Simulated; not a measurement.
**Single-point calculation of Ti19SnO20 (part 1 of 3)**

The run: single-point calculation of Ti19SnO20 (defect cell, 40 atoms in the cell). Method and program: DFT PBE, scalar-relativistic, plane waves, PAW, spin-polarised.

The structure derives from an entry of the Crystallography Open Database. Figures and captions count atoms from 1; the log counts them from 0 in places.

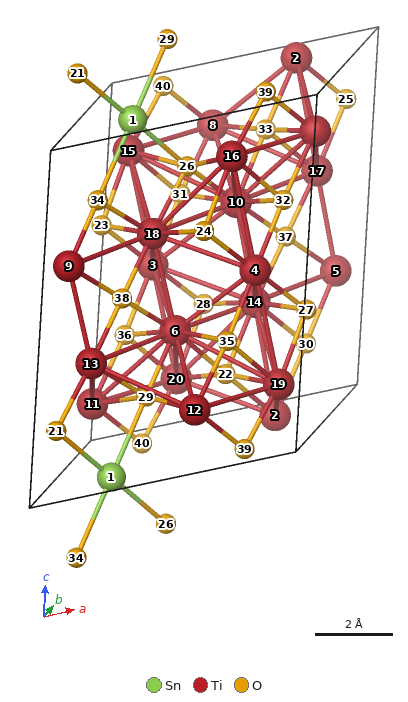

Fig. 1: The structure (ball-and-stick view of the cell of the calculation, seen slightly off an axis; bonded neighbours outside the cell are drawn too; atoms are numbered from 1 in the order of the input).

**Key numbers**

```csv
quantity,value
outcome,converged
electrons treated,362
free energy,−64913.4125 eV
Fermi energy,14.921 eV
gap on the k-point mesh,none (metallic)
net moment of the cell,0.00 μB
integrated absolute moment,0.00 μB
largest force (length of the vector),0.031 eV/Å
hardware,"4 threads of Arm Neoverse V1, 24 GiB of memory available, shared host"
wall time,4 min (CPU time 16 min)
peak memory,2.8 GiB
```

**Remarks**

Warnings of the run: starting moments were lost or changed.

**Input file**
```yaml
crystal:
  lattice:
    - [-1.763556, 4.142, 5.58309]
    - [-1.763556, -4.142, 5.58309]
    - [7.576444, 0.0, 5.58309]
  atoms:
    - { symbol: Sn, position: [0.2503387091, 0.2489613252, 0.0003377024], spin: 0.2 }
    - { symbol: Ti, position: [0.7494950318, 0.7496314145, 8.88446e-05] }
    - { symbol: Ti, position: [0.2497587877, 0.7495930445, 0.5000322765] }
    - { symbol: Ti, position: [0.7497492334, 0.2494641793, 0.5002431636] }
    - { symbol: Ti, position: [0.9116532436, 0.9117418028, 0.3480560179] }
    - { symbol: Ti, position: [0.4218015342, 0.4211555612, 0.350515535] }
    - { symbol: Ti, position: [0.9114291044, 0.4111119286, 0.8337332096] }
    - { symbol: Ti, position: [0.4109972152, 0.9123304539, 0.834114704] }
    - { symbol: Ti, position: [0.0783499532, 0.077573432, 0.6499012125] }
    - { symbol: Ti, position: [0.5879652198, 0.5878404614, 0.6525420447] }
    - { symbol: Ti, position: [0.0879357199, 0.587836034, 0.1664417903] }
    - { symbol: Ti, position: [0.5868859462, 0.0878897834, 0.1661165155] }
    - { symbol: Ti, position: [0.1660906225, 0.1658466175, 0.347169616] }
    - { symbol: Ti, position: [0.6647849609, 0.6643990735, 0.346081901] }
    - { symbol: Ti, position: [0.152733737, 0.6552016573, 0.8524517987] }
    - { symbol: Ti, position: [0.6565541609, 0.154017214, 0.8515510849] }
    - { symbol: Ti, position: [0.8347472778, 0.8341939171, 0.6545651871] }
    - { symbol: Ti, position: [0.3335220923, 0.3331733515, 0.6526751089] }
    - { symbol: Ti, position: [0.8440236912, 0.3466753362, 0.1479750823] }
    - { symbol: Ti, position: [0.3457052469, 0.84244938, 0.1489625776] }
    - { symbol: O, position: [0.0694620795, 0.0700207346, 0.1919203812], spin: 0.2 }
    - { symbol: O, position: [0.5870399932, 0.5868126892, 0.1716175656] }
    - { symbol: O, position: [0.0834699595, 0.5824681107, 0.6679560981] }
    - { symbol: O, position: [0.5830011008, 0.0829087837, 0.6679384464] }
    - { symbol: O, position: [0.9123588207, 0.9124362832, 0.82865255] }
    - { symbol: O, position: [0.4288208891, 0.4295362915, 0.8077376625], spin: 0.2 }
    - { symbol: O, position: [0.9168831906, 0.4159828043, 0.3325913044] }
    - { symbol: O, position: [0.4162916596, 0.9165373291, 0.3326822272] }
    - { symbol: O, position: [0.343201253, 0.3435008016, 0.1931724282], spin: 0.2 }
    - { symbol: O, position: [0.8319384773, 0.832277669, 0.1723352953] }
    - { symbol: O, position: [0.3230986977, 0.8236445725, 0.6721943571] }
    - { symbol: O, position: [0.8244943499, 0.3235265568, 0.6712551543] }
    - { symbol: O, position: [0.6666477359, 0.6669860792, 0.8283078199] }
    - { symbol: O, position: [0.1559701806, 0.1563075795, 0.8072242422], spin: 0.2 }
    - { symbol: O, position: [0.6755381557, 0.1763071397, 0.3279640892] }
    - { symbol: O, position: [0.1757488998, 0.6747747532, 0.3289480939] }
    - { symbol: O, position: [0.7492203426, 0.7502039027, 0.5001462857] }
    - { symbol: O, position: [0.2500366651, 0.2491756431, 0.5000854845] }
    - { symbol: O, position: [0.7496772698, 0.2498624571, 0.0001505503] }
    - { symbol: O, position: [0.2496949179, 0.7493876256, 0.0002039069] }
magnetization:
  spin_polarized: true
basis:
  ecutwfc: 420
  fft_grid_basis: typed
kpoints:
  mp_grid: { grid: [2, 2, 2] }
hamiltonian:
  xc: pbe
  pseudopotentials: { kind: paw }
scf:
  occupations: { method: gaussian, width: 0.05 }
output:
  forces: true
  stress: false
  eigenvalues: true
  bader: true
  write_density: true
  volumetric_format: npy
  populations: true
```

Command:
```bash
dft run input.yaml --threads 4 --pin off --max-ram 10240MiB --backend cpu --events-out ev --progress --plain --runs-dir out
```

**Output**
```
Engine: dft, aarch64-unknown-linux-gnu
Pseudopotentials: kind: paw
Pseudopotential: Sn, paw, valence charge 14, recommended cutoff 420 eV (normal), Sn.paw
Pseudopotential: Ti, paw, valence charge 12, recommended cutoff 420 eV (normal), Ti.paw
Pseudopotential: O, paw, valence charge 6, recommended cutoff 420 eV (normal), O.paw
Functional definition: PBE
  parameter kappa = 0.804
  parameter beta = 0.06672455060314922
  exchange = pbe_x(kappa = kappa, mu = beta*pi^2/3)
  correlation = pbe_c(beta = beta)
Crystal: 40 atoms, lattice volume = 431.978 Å³
Basis set: ecut = 420 eV, 8403 PW (Γ), exchange–correlation on 96×96×128 points (8 copies of the dense FFT grid, shifted against one another)
Bands: 222, of which v1, the nominal top of the filled ones, is band 181 counted from 1 (180 counted from 0)
Symmetry: 1 space group operations
Space group: P1 (ITA 1), of the structure as read, at distance tolerance 7.6e-5 Å
Magnetic group: BNS 1.1 (UNI 1), of the structure as read, at distance tolerance 7.6e-5 Å
k-points: 8
Non-local potential: Sn, projectors of the file, l = 0: 2, l = 1: 2, l = 2: 2, l = 3: 2
Non-local potential: Ti, projectors of the file, l = 0: 3, l = 1: 2, l = 2: 3, l = 3: 1
Non-local potential: O, projectors of the file, l = 0: 2, l = 1: 2, l = 2: 1
PAW form: soft (Blöchl's): semilocal exchange-correlation on the pseudo side does not see the compensation charge
PAW one-centre angular grid: Sn, 590 points (default); XC on 64 Gauss nodes
PAW one-centre angular grid: Ti, 590 points (default); XC on 64 Gauss nodes
PAW one-centre angular grid: O, 110 points (default); XC on 64 Gauss nodes
Initial density: superposition of atomic densities (chi_scale 0.1, normalization cell, long waves kept (reshape's long-wave potential 0.21 eV rms))
Starting moments: Σ|m| = 1 μB on 5 of 40 sites
Initial wavefunctions: pseudopotential atomic-orbital guess
Functional: x = pbe(κ = 0.804, μ = 0.2195149727645171), c = pbe(β = 0.06672455060314922)
SCF iter   1: F=—  HF=-64938.629303 eV  |F-HF|=—  |Δ(HF+E_count)|=         —  Δρ=7.57e-2 (↑7.57e-2 ↓7.26e-2)  dr2=2.05e2  dr2_m=9.36e-2  M=0.082 μB ∫|m|=0.226 μB  β_m=0.30  ethr=3.10e-3  ⟨swp⟩=6.9  Hψ=14229  notcnv=0
Mixer restart at iter 1: flushing history
preconditioner: auto → Kerker (q_TF=auto, 2.649 Å⁻¹)  [metal: Δε(μ)=0.023 eV  Ē_g=8.915 eV  σ=0.050 eV  W_gap=0.25  n_scr=138 (ndim 8)  ℏωp=25.9 eV  f_vac=0.000  D(μ)=18.29/eV (n_scr^D=150)]
spin=Collinear: Kerker preconditioning applied to the charge; magnetization (m = ρ↑ − ρ↓) channel mixes plain (no charge-response kernel on spin).
SCF iter   2: F=—  HF=-64918.485581 eV  |F-HF|=—  |Δ(HF+E_count)|=    2.01e1  Δρ=3.04e-2 (↑3.04e-2 ↓2.84e-2)  dr2=3.95e1  dr2_m=5.76e-2  M=0.042 μB ∫|m|=0.147 μB  β_m=0.33  ethr=3.10e-3  ⟨swp⟩=3.1  Hψ=7008  notcnv=0  defer=509
SCF iter   3: F=—  HF=-64914.825142 eV  |F-HF|=—  |Δ(HF+E_count)|=    3.66e0  Δρ=1.93e-2 (↑1.91e-2 ↓1.93e-2)  dr2=2.43e1  dr2_m=2.71e-2  M=0.054 μB ∫|m|=0.111 μB  β_m=0.46  ethr=3.10e-3  ⟨swp⟩=2.6  Hψ=4996  notcnv=0  defer=502
SCF iter   4: F=—  HF=-64914.869026 eV  |F-HF|=—  |Δ(HF+E_count)|=   4.39e-2  Δρ=1.13e-2 (↑1.10e-2 ↓1.13e-2)  dr2=7.13e0  dr2_m=2.25e-3  M=0.021 μB ∫|m|=0.049 μB  β_m=0.51  ethr=3.10e-3  ⟨swp⟩=2.1  Hψ=5054  notcnv=0  defer=502
SCF iter   5: F=—  HF=-64913.281016 eV  |F-HF|=—  |Δ(HF+E_count)|=    1.59e0  Δρ=6.18e-3 (↑6.10e-3 ↓6.18e-3)  dr2=1.22e0  dr2_m=8.82e-4  M=0.006 μB ∫|m|=0.025 μB  β_m=0.59  ethr=1.97e-3  ⟨swp⟩=2.8  Hψ=5600  notcnv=0  defer=490
SCF iter   6: F=—  HF=-64913.350967 eV  |F-HF|=—  |Δ(HF+E_count)|=   7.00e-2  Δρ=5.00e-3 (↑4.99e-3 ↓5.00e-3)  dr2=9.16e-1  dr2_m=4.69e-4  M=0.006 μB ∫|m|=0.023 μB  β_m=0.61  ethr=3.36e-4  ⟨swp⟩=2.6  Hψ=4526  notcnv=0  defer=484
SCF iter   7: F=—  HF=-64913.409391 eV  |F-HF|=—  |Δ(HF+E_count)|=   5.84e-2  Δρ=3.87e-3 (↑3.87e-3 ↓3.84e-3)  dr2=5.08e-1  dr2_m=1.48e-4  M=0.005 μB ∫|m|=0.018 μB  β_m=0.55  ethr=2.53e-4  ⟨swp⟩=2.5  Hψ=4514  notcnv=0  defer=482
SCF iter   8: F=—  HF=-64913.400649 eV  |F-HF|=—  |Δ(HF+E_count)|=   8.74e-3  Δρ=1.53e-3 (↑1.53e-3 ↓1.52e-3)  dr2=8.27e-2  dr2_m=1.69e-5  M=0.005 μB ∫|m|=0.012 μB  β_m=0.69  ethr=1.40e-4  ⟨swp⟩=2.0  Hψ=4400  notcnv=0  defer=482
SCF iter   9: F=—  HF=-64913.411117 eV  |F-HF|=—  |Δ(HF+E_count)|=   1.05e-2  Δρ=1.83e-3 (↑1.83e-3 ↓1.83e-3)  dr2=1.25e-1  dr2_m=1.49e-6  M=0.005 μB ∫|m|=0.008 μB  β_m=0.60  ethr=2.29e-5  ⟨swp⟩=2.0  Hψ=4806  notcnv=0  defer=482
SCF iter  10: F=—  HF=-64913.409570 eV  |F-HF|=—  |Δ(HF+E_count)|=   1.55e-3  Δρ=6.17e-4 (↑6.17e-4 ↓6.13e-4)  dr2=1.26e-2  dr2_m=2.98e-6  M=0.004 μB ∫|m|=0.006 μB  β_m=0.58  ethr=2.29e-5  ⟨swp⟩=2.0  Hψ=4228  notcnv=0  defer=482
SCF iter  11: F=—  HF=-64913.410732 eV  |F-HF|=—  |Δ(HF+E_count)|=   1.16e-3  Δρ=3.92e-4 (↑3.86e-4 ↓3.92e-4)  dr2=4.42e-3  dr2_m=3.22e-6  M=0.004 μB ∫|m|=0.006 μB  β_m=0.56  ethr=3.49e-6  ⟨swp⟩=2.0  Hψ=4620  notcnv=0  defer=482
SCF iter  12: F=—  HF=-64913.411943 eV  |F-HF|=—  |Δ(HF+E_count)|=   1.21e-3  Δρ=1.78e-4 (↑1.73e-4 ↓1.78e-4)  dr2=7.16e-4  dr2_m=1.17e-6  M=0.003 μB ∫|m|=0.005 μB  β_m=0.66  ethr=1.22e-6  ⟨swp⟩=2.0  Hψ=4665  notcnv=0  defer=482
SCF iter  13: F=—  HF=-64913.412404 eV  |F-HF|=—  |Δ(HF+E_count)|=   4.61e-4  Δρ=1.48e-4 (↑1.48e-4 ↓1.45e-4)  dr2=5.92e-4  dr2_m=1.86e-7  M=0.003 μB ∫|m|=0.004 μB  β_m=0.58  ethr=1.98e-7  ⟨swp⟩=2.0  Hψ=4893  notcnv=0  defer=482
SCF iter  14: F=—  HF=-64913.412407 eV  |F-HF|=—  |Δ(HF+E_count)|=   2.49e-6  Δρ=7.82e-5 (↑7.82e-5 ↓7.74e-5)  dr2=1.52e-4  dr2_m=3.70e-8  M=0.003 μB ∫|m|=0.004 μB  β_m=0.53  ethr=1.63e-7  ⟨swp⟩=2.0  Hψ=4712  notcnv=0  defer=482
SCF iter  15: F=—  HF=-64913.412407 eV  |F-HF|=—  |Δ(HF+E_count)|=   3.55e-7  Δρ=3.62e-5 (↑3.62e-5 ↓3.50e-5)  dr2=3.37e-5  dr2_m=1.39e-8  M=0.003 μB ∫|m|=0.003 μB  β_m=0.54  ethr=4.19e-8  ⟨swp⟩=2.0  Hψ=4676  notcnv=0  defer=482
SCF iter  16: F=—  HF=-64913.412471 eV  |F-HF|=—  |Δ(HF+E_count)|=   6.39e-5  Δρ=2.05e-5 (↑2.03e-5 ↓2.05e-5)  dr2=1.11e-5  dr2_m=9.10e-9  M=0.002 μB ∫|m|=0.003 μB  β_m=0.55  ethr=9.31e-9  ⟨swp⟩=2.0  Hψ=4772  notcnv=0  defer=482
SCF iter  17: F=—  HF=-64913.412473 eV  |F-HF|=—  |Δ(HF+E_count)|=   2.64e-6  Δρ=1.37e-5 (↑1.35e-5 ↓1.37e-5)  dr2=6.31e-6  dr2_m=7.15e-9  M=0.002 μB ∫|m|=0.003 μB  β_m=0.53  ethr=3.06e-9  ⟨swp⟩=2.0  Hψ=4647  notcnv=0  defer=482
SCF iter  18: F=—  HF=-64913.412474 eV  |F-HF|=—  |Δ(HF+E_count)|=   9.08e-7  Δρ=6.18e-6 (↑5.81e-6 ↓6.18e-6)  dr2=1.22e-6  dr2_m=6.08e-9  M=0.002 μB ∫|m|=0.003 μB  β_m=0.63  ethr=1.74e-9  ⟨swp⟩=2.0  Hψ=4176  notcnv=0  defer=482
SCF iter  19: F=—  HF=-64913.412474 eV  |F-HF|=—  |Δ(HF+E_count)|=   7.87e-9  Δρ=4.61e-6 (↑4.61e-6 ↓4.34e-6)  dr2=6.60e-7  dr2_m=4.81e-9  M=0.002 μB ∫|m|=0.002 μB  β_m=0.69  ethr=3.37e-10  ⟨swp⟩=2.0  Hψ=4822  notcnv=0  defer=482
SCF iter  20: F=—  HF=-64913.412474 eV  |F-HF|=—  |Δ(HF+E_count)|=   5.59e-8  Δρ=5.07e-6 (↑4.61e-6 ↓5.07e-6)  dr2=7.86e-7  dr2_m=3.96e-9  M=0.002 μB ∫|m|=0.002 μB  β_m=0.59  ethr=1.82e-10  ⟨swp⟩=2.0  Hψ=4554  notcnv=0  defer=482
SCF iter  21: F=—  HF=-64913.412474 eV  |F-HF|=—  |Δ(HF+E_count)|=   2.12e-8  Δρ=2.19e-6 (↑2.19e-6 ↓2.02e-6)  dr2=1.66e-7  dr2_m=3.35e-9  M=0.002 μB ∫|m|=0.002 μB  β_m=0.61  ethr=1.82e-10  ⟨swp⟩=2.0  Hψ=3845  notcnv=0  defer=482
SCF iter  22: F=—  HF=-64913.412474 eV  |F-HF|=—  |Δ(HF+E_count)|=   1.49e-8  Δρ=1.87e-6 (↑1.50e-6 ↓1.87e-6)  dr2=9.16e-8  dr2_m=2.75e-9  M=0.001 μB ∫|m|=0.002 μB  β_m=0.65  ethr=2.76e-11  ⟨swp⟩=14.2  Hψ=16278  notcnv=0
SCF iter  23: F=—  HF=-64913.412474 eV  |F-HF|=—  |Δ(HF+E_count)|=   7.24e-9  Δρ=1.63e-6 (↑1.63e-6 ↓1.16e-6)  dr2=5.17e-8  dr2_m=2.20e-9  M=0.001 μB ∫|m|=0.002 μB  β_m=0.64  ethr=2.53e-11  ⟨swp⟩=3.0  Hψ=7811  notcnv=0
SCF iter  24: F=—  HF=-64913.412474 eV  |F-HF|=—  |Δ(HF+E_count)|=   4.07e-9  Δρ=1.26e-6 (↑1.08e-6 ↓1.26e-6)  dr2=3.77e-8  dr2_m=1.71e-9  M=0.001 μB ∫|m|=0.001 μB  β_m=0.61  ethr=1.43e-11  ⟨swp⟩=3.0  Hψ=7708  notcnv=0
SCF iter  25: F=—  HF=-64913.412474 eV  |F-HF|=—  |Δ(HF+E_count)|=   3.67e-9  Δρ=9.21e-7 (↑7.71e-7 ↓9.21e-7)  dr2=1.10e-8  dr2_m=1.19e-9  M=0.001 μB ∫|m|=0.001 μB  β_m=0.60  ethr=1.04e-11  ⟨swp⟩=3.0  Hψ=7612  notcnv=0
SCF iter  26: F=—  HF=-64913.412474 eV  |F-HF|=—  |Δ(HF+E_count)|=   2.48e-9  Δρ=6.21e-7 (↑6.21e-7 ↓6.21e-7)  dr2=5.57e-9  dr2_m=8.24e-10  M=0.001 μB ∫|m|=0.001 μB  β_m=0.67  ethr=3.04e-12  ⟨swp⟩=2.4  Hψ=6648  notcnv=0
SCF iter  27: F=—  HF=-64913.412474 eV  |F-HF|=—  |Δ(HF+E_count)|=  8.73e-10  Δρ=5.17e-7 (↑5.17e-7 ↓4.67e-7)  dr2=1.96e-9  dr2_m=6.85e-10  M=0.001 μB ∫|m|=0.001 μB  β_m=0.84  ethr=1.54e-12  ⟨swp⟩=2.0  Hψ=6517  notcnv=0
SCF iter  28: F=—  HF=-64913.412474 eV  |F-HF|=—  |Δ(HF+E_count)|=   1.28e-9  Δρ=5.40e-7 (↑3.86e-7 ↓5.40e-7)  dr2=2.86e-9  dr2_m=5.16e-10  M=0.001 μB ∫|m|=0.001 μB  β_m=0.92  ethr=1.00e-12  ⟨swp⟩=2.0  Hψ=6516  notcnv=0
SCF iter  29: F=-64913.412474 eV  HF=-64913.412474 eV  |F-HF|=6.05e-9  |Δ(HF+E_count)|=   1.47e-9  Δρ=6.58e-7 (↑6.58e-7 ↓4.12e-7)  dr2=6.68e-9  dr2_m=3.46e-10  M=0.000 μB ∫|m|=0.001 μB  ethr=1.00e-12  ⟨swp⟩=2.0  Hψ=6518  notcnv=0
SCF 1 converged in 29 iterations: F = -64913.412474 eV  dr2 = 6.68e-9
  greatest PAW one-centre occupation: 0.999 electrons in one spin orbital (limit 2), on the Ti atom at site 9 (counted from 0), in its partial waves of l = 0
```
